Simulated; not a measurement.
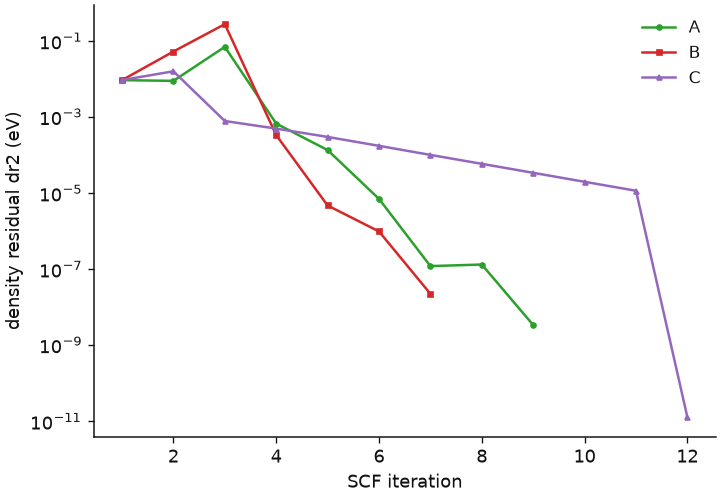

Convergence of one system under several settings.
TaRu (P4/mmm, 2 atoms in the cell); the program, DFT, r2SCAN, PAW, plane waves, scalar-relativistic; cutoff 500 eV, 8×8×8 k-mesh, Gaussian smearing of 0.1 eV.
All start from atomic densities corrected by a trained network.

A: default SCF settings
B: Broyden, beta 0.9, history 8, no preconditioner
C: Anderson, beta 0.8, backtracking line search

### How did each run end?

Run B converged in 7 iterations. Run A converged in 9 iterations. Run C converged in 12 iterations.

### Which setting needs the fewest iterations here?

Run B (Broyden, beta 0.9, history 8, no preconditioner), with 7 against 9 for the next.

The converged runs agree in energy within 1 meV per atom.

Run times: 3 timed runs behind this (inputs of 2 atoms) needed 1.5 to 2.2 s of wall time each, on 2 threads of Intel Xeon 6975P-C (Granite Rapids). The hosts were shared, and the program was a development build.
